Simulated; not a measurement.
The coordinates of a crystal:

```
Ta O
1.0
     4.96848    0.00000    0.00000
     0.00000    4.96848    0.00000
     0.00000    0.00000    2.84579
Ta O
2 4
Direct
  0.00000 0.00000 0.00000
  0.50000 0.50000 0.50000
  0.21558 0.78442 0.50000
  0.28442 0.28442 0.00000
  0.71558 0.71558 0.00000
  0.78442 0.21558 0.50000
```

### Say what kind of structure these coordinates give.

The formula is TaO$_{2}$. It is primitive tetragonal, space group P4_2/mnm (No. 136). Structure type: rutile. In the cell are 2 Ta, 4 O, which makes 2 formula units. Every Ta atom has six O and two Ta (2.00 to 2.08 Å to O, 2.85 Å to Ta) as neighbours. The neighbours of O are three Ta at 2.00 to 2.08 Å. The bonds build a three-dimensional framework.

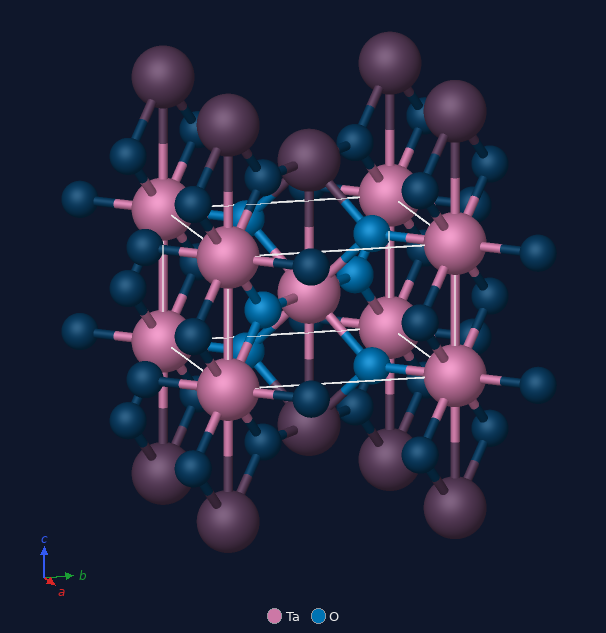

Structure drawing (ball-and-stick), viewed slightly off an axis. One conventional unit cell is framed, with atoms on its boundary repeated. Every bond is drawn to its end, so some atoms lie outside the box, in fainter colours. Colours: tantalum pink, oxygen blue.

The structure comes from a structure listed in the Materials Project, with elements exchanged, so it need not be a known form of the compound. Atoms and cell were optimised with DFT r2SCAN, scalar-relativistic, plane waves, PAW.

Time and hardware: a run of the r2SCAN cell relaxation behind this (6 atoms in its input) took 97 s of wall time on 2 threads of AMD EPYC 9R45 (Zen 5), with a peak memory of 0.95 GiB. Command: `dft run input.yaml --threads 2 --pin off --max-ram 5120MiB --backend cpu --events-out ev --progress --plain --runs-dir out`. The host was shared, and the program was a development build.
